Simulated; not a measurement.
Band-structure calculation of Ti$_{3}$Si

- system: Ti$_{3}$Si (Fm-3m, 4 atoms in the cell)
- method: DFT PBE, scalar-relativistic, plane waves, PAW, spin-polarised

The structure comes from a database or a generator, so it may or may not be a known phase. Figures and captions count atoms from 1; the log counts them from 0 in places.

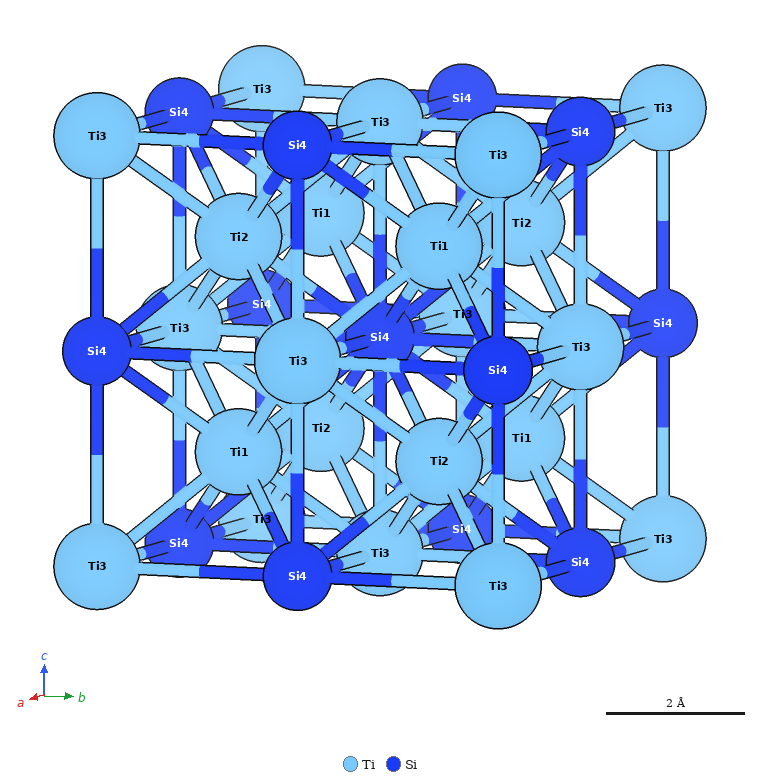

Figure 1. The input geometry (ball-and-stick view of the cell 4 times as large as that of the calculation, set on its symmetry axes, seen slightly off an axis; atoms are numbered from 1 in the order of the input).

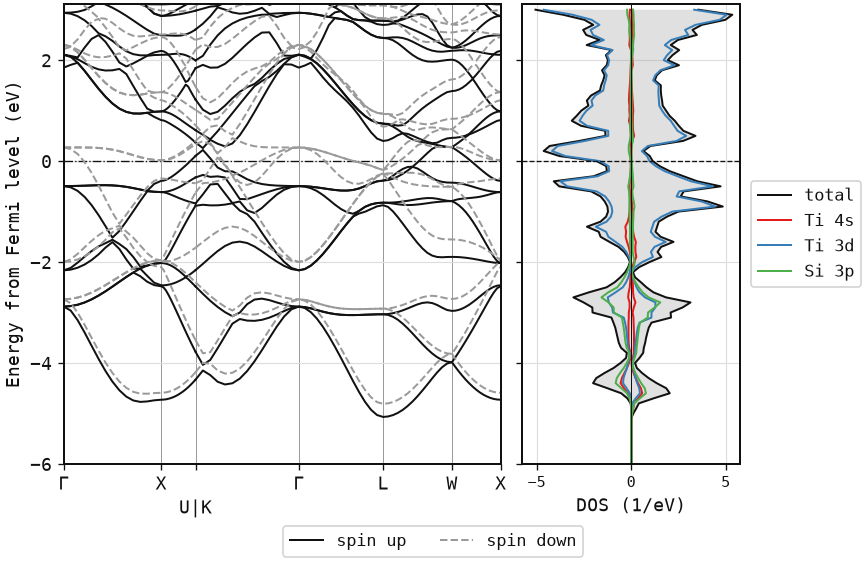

Figure 2. Band structure along Γ–X–U|K–Γ–L–W–X and density of states (projected on Löwdin-orthogonalised atomic shells), with energies from the Fermi level. Bands cross the Fermi level: a metal at this level of theory.

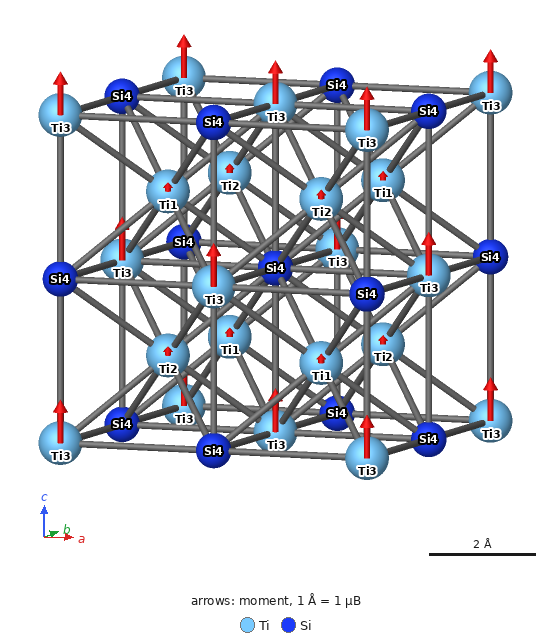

Figure 3. Magnetic moments of the sites as red arrows (ball-and-stick view of the cell 4 times as large as that of the calculation, set on its symmetry axes, seen slightly off an axis; atoms are numbered from 1 in the order of the input); small moments hardly show. The run is collinear, so the axis drawn is arbitrary. Site moments: Ti3 (0.84 μB); Ti1, Ti2 (0.18 μB). They are counted near the atoms and needn't add up to the moment of the cell.

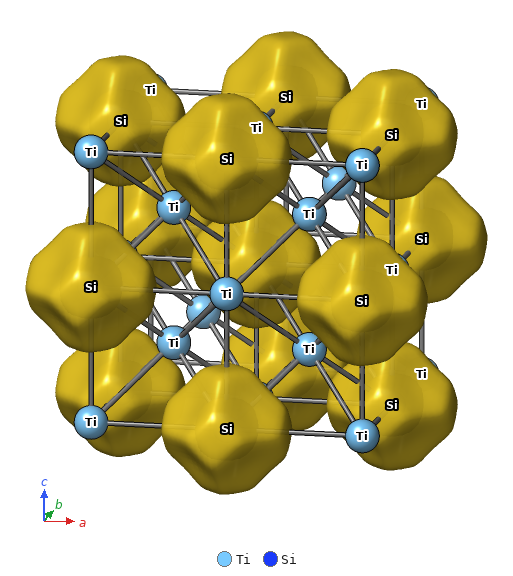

Figure 4. Isosurface of the ELF at 0.6 (yellow), seen slightly off an axis. Only the valence region is drawn (cores and ρ < 0.01 e/Å³ removed). Sticks mark near contacts. The outline is the cell set on symmetry axes. Along the contacts the grid gives the following. Ti–Ti (2.72 Å): the ELF is about 0.20 at the midpoint (no localised pair between them). Ti–Si (2.72 Å): the ELF is about 0.30 at the midpoint. The fields are those of the smooth PAW valence density.

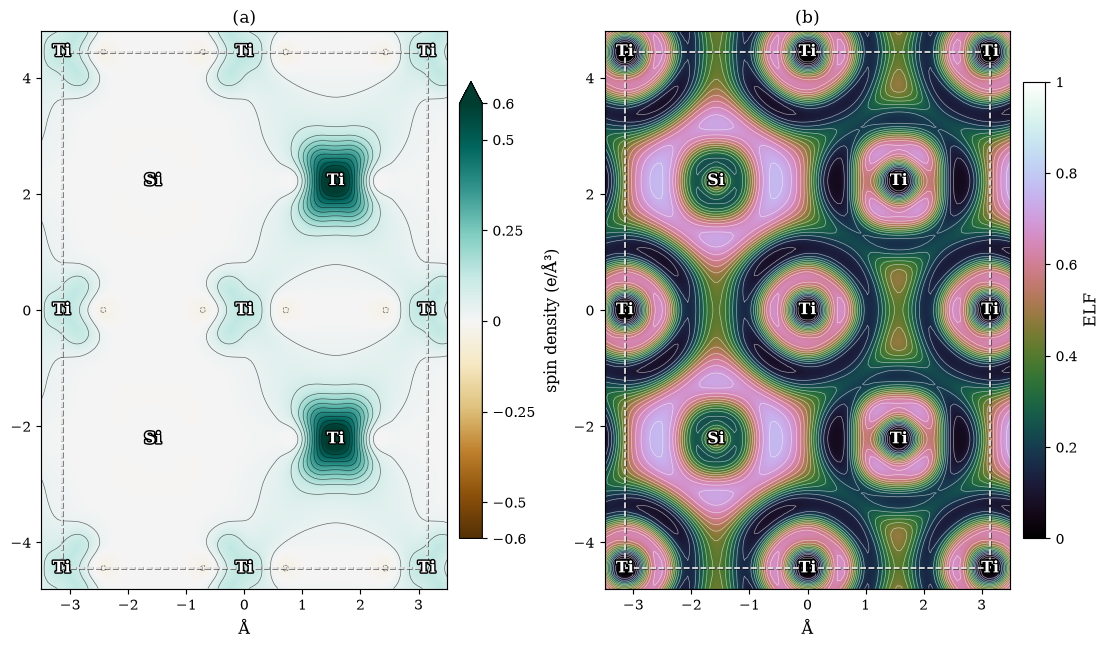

Figure 5. (a) magnetisation density (up minus down); (b) electron localisation function on the (101) plane of the conventional cell. The section cuts through Ti and Si sites. Ti–Ti (2.72 Å): the ELF is about 0.20 at the midpoint; no shared electron pair. Ti–Si (2.72 Å): the ELF is about 0.30 at the midpoint. Ti–Si (3.15 Å): the ELF is about 0.50 at the midpoint. The strong features right at Ti lie inside the PAW spheres (semicore, d or f shells) and say nothing about bonding. The cell of the calculation (4 atoms) carries 1.5 μB net.

The input and output of the run follow.

The input:
```yaml
crystal:
  lattice:
    - [0.0, 3.1450138821, 3.1450138821]
    - [3.1450138821, 0.0, 3.1450138821]
    - [3.1450138821, 3.1450138821, 0.0]
  atoms:
    - { symbol: Ti, position: [0.75, 0.75, 0.75], spin: 0.2 }
    - { symbol: Ti, position: [0.25, 0.25, 0.25], spin: 0.2 }
    - { symbol: Ti, position: [0.0, 0.0, 0.0], spin: 0.92 }
    - { symbol: Si, position: [0.5, 0.5, 0.5] }
basis:
  ecutwfc: 420
kpoints:
  mp_grid: { grid: [12, 12, 12] }
  band_path:
    path:
      - [[0.0, 0.0, 0.0], [0.5, 0.0, 0.5], [0.625, 0.25, 0.625]]
      - [[0.375, 0.375, 0.75], [0.0, 0.0, 0.0], [0.5, 0.5, 0.5], [0.5, 0.25, 0.75], [0.5, 0.0, 0.5]]
    npoints: 14
hamiltonian:
  xc: pbe
scf:
  occupations: { method: gaussian, width: 0.1 }
  n_extra_bands: 10
output:
  forces: true
  stress: true
  eigenvalues: true
  populations: true
  dos: { projected: true, de: 0.02, nscf_kmesh: { grid: [15, 15, 15] } }
  bader: true
  write_density: true
  write_potential: true
  elf: true
  volumetric_format: npy
magnetization:
  spin_polarized: true
checkpoint:
  read: start.run
  write: ck
  compress: false
  write_wavefunctions: false
  write_every: 100000
```

Run as:
```bash
dft run input.yaml --threads 1 --pin off --max-ram 2560MiB --backend cpu --events-out ev --progress --plain --runs-dir out
```

What the program printed:
```
Warning: checkpoint.read: spin seed differs: saved c4bb3f808e93…, current 045e594012ba…; the loaded state replaces the seed-built initial guess (but the starting_ns of a DFT+U solve that opens without the state's occupation matrices), so the run may converge into the producing seed's basin, or, where the symmetry group that follows from this deck's starting moments and starting_ns does not hold the saved magnetisation, lose that magnetisation at its first build. Where atoms have moved since the state was saved, this difference can also decide whether moments are moved with them. A self-consistent run of this deck without the state starts from its starting moments and, under a DFT+U term, its starting_ns
scf.n_extra_bands = 10 over 20 filled bands (N_el = 40.0): the run solves 30 bands
Engine: dft, x86_64-unknown-linux-gnu
Pseudopotentials: kind: paw
Pseudopotential: Ti, paw, valence charge 12, recommended cutoff 420 eV (normal), Ti.paw
Pseudopotential: Si, paw, valence charge 4, recommended cutoff 420 eV (normal), Si.paw
Functional definition: PBE
  parameter kappa = 0.804
  parameter beta = 0.06672455060314922
  exchange = pbe_x(kappa = kappa, mu = beta*pi^2/3)
  correlation = pbe_c(beta = beta)
Crystal: 4 atoms, lattice volume = 62.215 Å³
Basis set: ecut = 420 eV, 1243 PW (Γ), exchange–correlation on 60×60×60 points (8 copies of the dense FFT grid, shifted against one another)
Bands: 30, of which v1, the nominal top of the filled ones, is band 20 counted from 1 (19 counted from 0)
Symmetry: 48 space group operations
Space group: Fm-3m (ITA 225), of the structure as read, at distance tolerance 4.0e-5 Å
Magnetic group: BNS 225.116 (UNI 1618), of the structure as read, at distance tolerance 4.0e-5 Å
k-points: 72 of 1728
Non-local potential: Ti, projectors of the file, l = 0: 3, l = 1: 2, l = 2: 3, l = 3: 1
Non-local potential: Si, projectors of the file, l = 0: 2, l = 1: 2, l = 2: 2
PAW form: soft (Blöchl's): semilocal exchange-correlation on the pseudo side does not see the compensation charge
PAW one-centre angular grid: Ti, 590 points (default); XC on 64 Gauss nodes
PAW one-centre angular grid: Si, 110 points (default); XC on 64 Gauss nodes
Initial density: read from a saved state, or passed on in memory by an earlier SCF of this step, an earlier step, the calling program or the single point that the run made first
Starting moments: Σ|m| = 1.32 μB on 3 of 4 sites; this step starts from the density that it was given
Initial wavefunctions: pseudopotential atomic-orbital guess
Functional: x = pbe(κ = 0.804, μ = 0.2195149727645171), c = pbe(β = 0.06672455060314922)
iter 1 solved again at ethr=4.51e-8 eV; its pass at ethr=3.10e-3 eV (dr2=1.80e-5 eV) is discarded
SCF iter   1: F=—  HF=-8136.099707 eV  |F-HF|=—  |Δ(HF+E_count)|=         —  Δρ=2.28e-7 (↑2.28e-7 ↓1.34e-7)  dr2=1.03e-10  dr2_m=3.69e-12  M=1.538 μB ∫|m|=1.628 μB  β_m=0.30  ethr=4.51e-8  ⟨swp⟩=2.9  Hψ=26083  notcnv=0
eigensolver tolerance schedule: the retry pair's looser diagonalisation over-reported the residual by 175726.16 of it (diagonalisation noise at an unbounded share of the residual, at the tolerance the schedule requests for it); recorded, not acted on — ethr = c·dr2/N_el stays at c = 1.0e-1
preconditioner: auto → Kerker (q_TF=auto, 2.535 Å⁻¹)  [metal: Δε(μ)=0.016 eV  Ē_g=4.894 eV  σ=0.100 eV  W_gap=0.09  n_scr=14 (ndim 8)  ℏωp=18.8 eV  f_vac=0.000  D(μ)=3.18/eV (n_scr^D=26)]
spin=Collinear: Kerker preconditioning applied to the charge; magnetization (m = ρ↑ − ρ↓) channel mixes plain (no charge-response kernel on spin).
SCF iter   2: F=-8136.099707 eV  HF=-8136.099707 eV  |F-HF|=1.06e-10  |Δ(HF+E_count)|=   5.16e-9  Δρ=2.39e-7 (↑1.21e-7 ↓2.39e-7)  dr2=1.20e-10  dr2_m=3.04e-12  M=1.538 μB ∫|m|=1.628 μB  ethr=1.00e-12  ⟨swp⟩=7.8  Hψ=20826  notcnv=0
SCF 1 converged in 2 iterations: F = -8136.099707 eV  dr2 = 1.20e-10
  greatest PAW one-centre occupation: 0.999 electrons in one spin orbital (limit 2), on the Ti atom at site 2 (counted from 0), in its partial waves of l = 0
NSCF: frozen V_eff on 86 k-points
NSCF: frozen V_eff on 120 k-points
SCF converged after 2 iterations
Magnetization: 1.5376 μB (20.7688 up, 19.2312 down)
Absolute magnetization: 1.6398 μB (∫|ρ↑−ρ↓|, with the PAW one-centre terms)
Spin contamination: 0.0568 ħ² per cell (⟨S²⟩ above its minimum at these occupations)
Per-site moments (μB) at R_I (Å): [(0.17975308449882593, 1.1235105408257433), (0.17975308449882602, 1.1235105408257435), (0.8370828402841586, 1.1235105408257435), (-0.028308556776625686, 1.1235105408257433)]
Free energy (F): -8136.099707 eV
Harris-Foulkes:  -8136.099707 eV  (|F-HF|=1.06e-10)
Internal energy: -8136.083799 eV  (E = F + TS)
E sigma→0 (E₀):  -8136.091753 eV
Entropy (-TS):   -0.015908 eV (-3.977 meV/atom)
Fermi energy:    13.721487 eV
--- Per-component energies (eV) ---
  E_band       = -422.153078
  E_kinetic    = 864.981929
  E_local      = -2615.304782  (includes V_loc(G=0)·N_el)
  E_nonlocal   = 51.483026
  E_hartree    = 1105.719956
  E_xc         = -350.179648
  E_vxc        = -416.182556  (∫ρ·V_xc dr)
  E_paw        = -3657.718812  (= ΣΔE_a)
  E_vpaw       = -518.571039  (= ΣTr[D̂ρ^β])
  E_aug_tail   = 0.000372  (compensation charges beyond the density's cutoff)
  E_ewald      = -3535.065840
  E_smearing   = -0.015908  (= −TS)
  E_closure    = 0.000000  (closes the sum)
  Σ components = -8136.099707   (vs F -8136.099707, Δ=0.00e0)
--- Forces (eV/Å), atoms counted from 1 ---
  atom   1  Ti     0.00000000     0.00000000     0.00000000
  atom   2  Ti     0.00000000    -0.00000000     0.00000000
  atom   3  Ti     0.00000000    -0.00000000     0.00000000
  atom   4  Si    -0.00000000    -0.00000000    -0.00000000
  max |Σ_I F_I| component: 5.55e-17 eV/Å
--- Stress (GPa, compression-positive) ---
       -0.029518      -0.000000      -0.000000
       -0.000000      -0.029518      -0.000000
        0.000000       0.000000      -0.029518
  P = ⅓ Tr σ = -0.0295 GPa (-0.295 kbar)
--- Band table (eV; the first three rows and the last of 144) ---
  k-point 0 ↑: bands = ["-42.9829", "-42.8507", "-42.7146", "-19.3550", "-19.3550", "-19.3550", "-19.2532", "-19.2532", "-19.2532", "-18.8920", "-18.8920", "-18.8920", "4.1874", "10.8389", "10.8389", "10.8389", "11.5578", "11.5578", "13.2267", "13.2267", "13.2267", "15.5746", "15.8303", "15.8303", "15.8303", "16.6600", "16.6600", "16.8969", "16.8969", "18.1601"]
  k-point 1 ↑: bands = ["-42.9795", "-42.8515", "-42.7172", "-19.3732", "-19.3650", "-19.3650", "-19.2444", "-19.2444", "-19.2273", "-18.9007", "-18.8908", "-18.8908", "4.2606", "10.6909", "10.7925", "10.7925", "11.6816", "11.6816", "13.1687", "13.2104", "13.2104", "15.6273", "15.7228", "15.7228", "15.7934", "16.6370", "16.6370", "16.8983", "16.8983", "18.2353"]
  k-point 2 ↑: bands = ["-42.9695", "-42.8540", "-42.7249", "-19.3992", "-19.3867", "-19.3867", "-19.2264", "-19.2264", "-19.1824", "-18.9226", "-18.8873", "-18.8873", "4.4715", "10.3166", "10.7192", "10.7192", "11.9739", "11.9739", "12.9894", "13.1717", "13.1717", "15.2902", "15.4592", "15.4592", "16.3300", "16.5864", "16.5864", "16.8448", "16.8448", "18.4375"]
  k-point 71 ↓: bands = ["-42.7244", "-42.7244", "-42.0562", "-19.2602", "-19.1304", "-19.1078", "-19.1078", "-18.9317", "-18.9313", "-18.3124", "-18.3124", "-18.2598", "5.9188", "9.9016", "9.9016", "10.9905", "12.1693", "13.2115", "13.2115", "14.0038", "14.3525", "14.3525", "14.5590", "15.3409", "16.1428", "16.2707", "16.4314", "16.4314", "17.0900", "17.0900"]
--- Löwdin populations: 4 sites ---
  site symbol       q [e]    m [muB]
     0     Ti     11.6117     0.2043
     1     Ti     11.6117     0.2043
     2     Ti     11.8201     1.0831
     3     Si      4.5841    -0.0271
  spilling = 0.009310 (of n_electrons = 40.000000)
--- Bader charges: 4 sites ---
  site symbol  charge [e]  shift [e]    m [muB]
     0     Ti      0.6947     0.0035     0.2434
     1     Ti      0.6947     0.0035     0.2434
     2     Ti      0.3494     0.0021     1.0244
     3     Si     -1.7387     0.0050     0.0265
  estimated error of the sums over rays = 3.5e-4 e
```

File bader_charges.tsv:
```
# site	symbol	x_ang	y_ang	z_ang	partial_charge_e	electrons	volume_ang3	relative_density_drop	shared_charge_e	partial_wave_shift_e	spin_moment_mub
# quadrature_error_electrons = 3.5e-4
0	Ti	4.7175	4.7175	4.7175	0.69467	21.30533	12.86	-	0.69467	0.00352	0.24337
1	Ti	1.5725	1.5725	1.5725	0.69470	21.30530	12.86	-	0.69470	0.00352	0.24337
2	Ti	0.0000	0.0000	0.0000	0.34937	21.65063	14.16	-	0.34937	0.00207	1.02437
3	Si	3.1450	3.1450	3.1450	-1.73874	15.73874	22.34	-	-1.73874	0.00498	0.02651
```

File populations.tsv:
```
# site	symbol	l	j	q_up	q_dn
# orbitals = lowdin
# n_electrons = 40.000000
# spilling = 0.009310
0	Ti	0_3S	-	0.954248	0.953260
0	Ti	0_4S	-	0.318332	0.312083
0	Ti	1_3P	-	2.995417	2.992346
0	Ti	2_3D	-	1.640011	1.446029
1	Ti	0_3S	-	0.954248	0.953260
1	Ti	0_4S	-	0.318332	0.312083
1	Ti	1_3P	-	2.995417	2.992346
1	Ti	2_3D	-	1.640011	1.446029
2	Ti	0_3S	-	0.950715	0.951048
2	Ti	0_4S	-	0.415927	0.395060
2	Ti	1_3P	-	2.988711	2.986999
2	Ti	2_3D	-	2.096250	1.035379
3	Si	0_3S	-	0.648133	0.649703
3	Si	1_3P	-	1.630359	1.655869
```

Results in brief:

- outcome: converged
- space group (tolerance 0.01 Å): Fm-3m (225)
- electrons treated: 40
- free energy: −8136.0997 eV
- Fermi energy: 13.721 eV
- gap on the k-point mesh: none (metallic)
- net moment of the cell: 1.54 μB
- integrated absolute moment: 1.64 μB
- pressure: −0.03 GPa
- largest force (length of the vector): under 0.001 eV/Å
- hardware: 1 thread of Intel Xeon @ 2.70GHz, 189 GiB of memory available, shared host
- wall time: 63 s
- peak memory: 0.54 GiB

Remarks:

The program warns: no lower state was ruled out.
